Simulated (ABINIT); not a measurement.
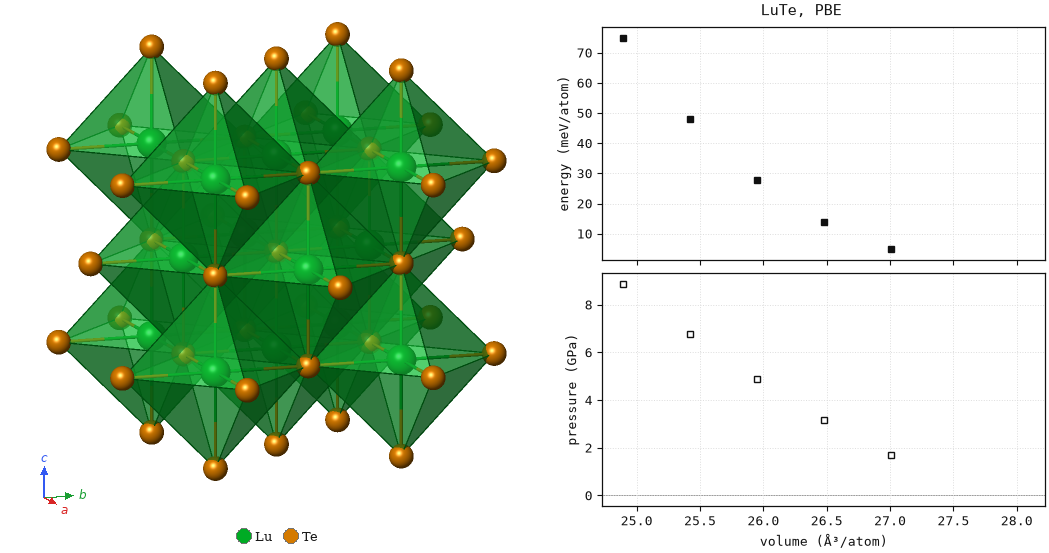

Plotted: energy and pressure against volume for LuTe, space group Fm-3m (No. 225). The conventional cell is drawn beside the plot.

Structure:
```cif
data_structure
_symmetry_space_group_name_H-M 'P 1'
_symmetry_Int_Tables_number 1
_cell_length_a 4.2151
_cell_length_b 4.2151
_cell_length_c 4.2151
_cell_angle_alpha 60.000
_cell_angle_beta 60.000
_cell_angle_gamma 60.000
_cell_volume 52.95
loop_
_atom_site_label
_atom_site_type_symbol
_atom_site_fract_x
_atom_site_fract_y
_atom_site_fract_z
_atom_site_occupancy
Lu1 Lu 0.00000 0.00000 0.00000 1
Te1 Te 0.50000 0.50000 0.50000 1
```

Calculation (ABINIT 10.8.3): plane-wave DFT, no spin polarisation; energies at scaled volumes of the given cell, shape and fractions fixed, counted from the fit's minimum, third-order Birch-Murnaghan fit. Level: PBE.

```json
{"setting": "k mesh", "value": "8×8×8"}
{"setting": "occupations", "value": "Fermi–Dirac"}
{"setting": "smearing width", "value": "0.05 eV"}
{"setting": "potentials", "value": "JTH PAW PBE v2.0"}
{"setting": "wave cutoff", "value": "625.9 eV"}
{"setting": "program settings", "value": "ecut fine grid 1224.51 eV"}
```

The points at volume 27.54 Å³/atom and 28.07 Å³/atom are left out of the plot. What values does the calculation give there?

```tsv
volume (Å³/atom)	energy (meV/atom)	pressure (GPa)
27.54	0.56	0.38
28.07	0.41	-0.81
```

Note: pressures at fixed basis lie under the slope of the energies.

Time and hardware: the PBE equation of state behind this (2 atoms in its input) took 9.1 min on one thread of Arm Neoverse V1. Launch command: `abinit run.abi > log 2>&1`. The host was shared with other jobs.
